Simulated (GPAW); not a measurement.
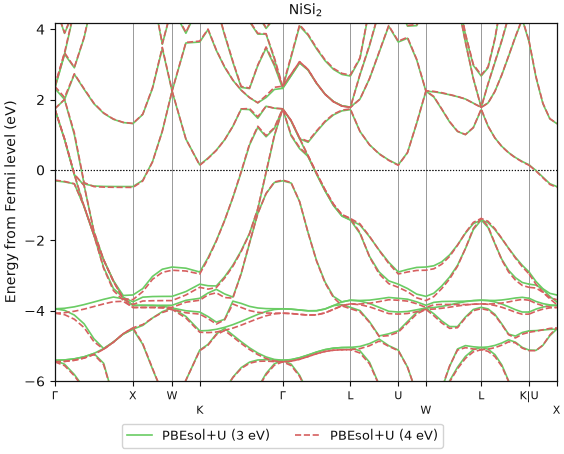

Band structures of fluorite-type NiSi2, space group Fm-3m (No. 225), 3 atoms in the primitive cell (cubic a = 5.406 Å), by two methods on the same cell. Each is counted from its own Fermi level.

> How do the methods compare?

Both give a metal. Levels within 1 eV of the Fermi level in either run differ by 0.02 eV on average and by 0.04 eV at most (between Γ and X).

Settings. PBEsol+U (3 eV): Ni d U = 3 eV, PAW data sets generated in the run's folder for this functional, collinear spin, ferromagnetic start that ends with little or no moment, no spin-orbit coupling, 9×9×9 k mesh, 600 eV cutoff, Fermi-Dirac smearing of 0.05 eV (GPAW 26.7.0). PBEsol+U (4 eV): Ni d U = 4 eV, PAW data sets generated in the run's folder for this functional, collinear spin, ferromagnetic start that ends with little or no moment, no spin-orbit coupling, 9×9×9 k mesh, 600 eV cutoff, Fermi-Dirac smearing of 0.05 eV (GPAW 26.7.0).

Run times: two timed runs behind this (PBEsol+U band structure; inputs of 3 atoms) needed 2.3 min of wall time each, on one thread of Arm Neoverse V1. The hosts were shared, so the times are rough.
